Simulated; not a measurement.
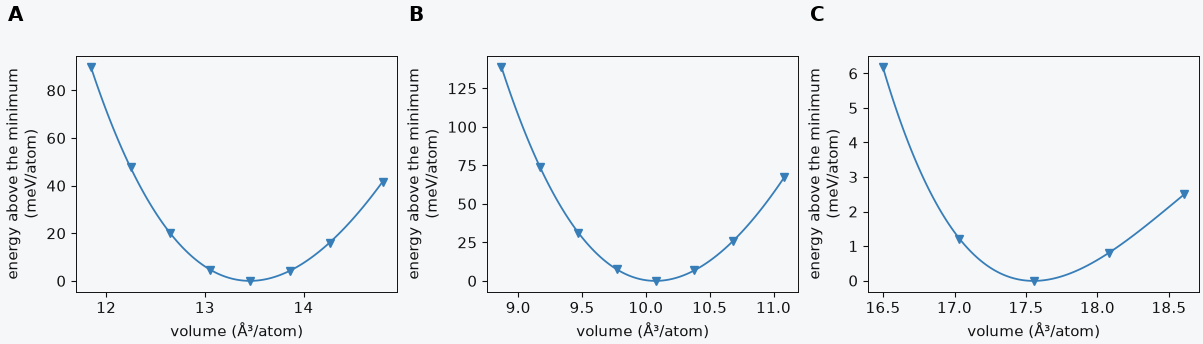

Each panel shows the energy above the minimum against volume for one of these solids: PtS₂, P-3m1 (No. 164); YC₂, I4/mmm (No. 139); ZrB₂, P6/mmm (No. 191).

Computed with an electronic-structure code: third-order Birch-Murnaghan fit to density functional energies at scaled volumes of the given relaxed cell, shape and atoms relaxed at each volume (as far as symmetry leaves them free); energies count from the fitted minimum; plane waves with PAW datasets, Γ-centred k mesh. Level: PBEsol, no spin polarisation.

Which panel belongs to which solid?

A is YC₂ (energy above the minimum from 0.0 meV/atom to 90.0 meV/atom, V0 13.46 Å³/atom, B0 118 GPa); B is ZrB₂ (energy above the minimum from 0.0 meV/atom to 139.1 meV/atom, V0 10.08 Å³/atom, B0 250 GPa); C is PtS₂ (energy above the minimum from 0.0 meV/atom to 6.2 meV/atom, V0 17.55 Å³/atom, B0 20.8 GPa).

For PtS₂, limits of the calculation: a crossing between the sampled k points may be missed; the gap is small or closes, and spin-orbit coupling could change it; narrow smearing for a metal; pressure derivative unusual.

Wall time of the runs with 3 atoms in the input, where recorded: PBEsol fixed-volume relaxation (18 runs), 16 to 43 s each; PBEsol cell relaxation (3 runs), 41 to 78 s each. They ran on one thread of various AMD EPYC, Arm Neoverse and Intel Xeon processors. Each time covers all that its run computed. The hosts were shared with other jobs. The program was a development build.
